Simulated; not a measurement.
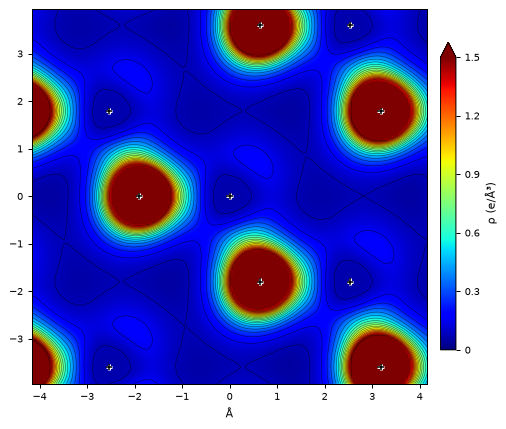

The valence pseudo-density on a plane through atoms (crosses mark nuclei in the plane).

Method: DFT PBE, scalar-relativistic, plane waves, PAW.

Candidates:
A. AlN, a = 7.63 Å, b = 7.63 Å, c = 7.63 Å, α = 109.47°, β = 109.47°, γ = 109.47°. Space group F-43m; a cell that goes back to a database of computed crystals (as listed there, or changed since), not necessarily the ambient phase.
B. GaAs, a = 5.80 Å, b = 5.80 Å, c = 5.80 Å, α = 90.00°, β = 90.00°, γ = 90.00°. Space group F-43m; changed on purpose from its base cell (strain +0.025 along x and y, +0.025 along z, atoms carried along).

Which system is this?

Answer. Candidate A: AlN on the (100) plane of the calculation cell, which holds Al and N. Al–N (1.91 Å): the density is about 0.67 e/Å³ at the midpoint.

Timing: of two timed runs behind this (PBE single point; inputs of 2 to 32 atoms), the shorter took 5.5 s of wall time and the longer 6 s, on 1 to 4 threads of Arm Neoverse V1 or Arm Neoverse V2. The hosts were shared, so the times are rough. The program was a development build.
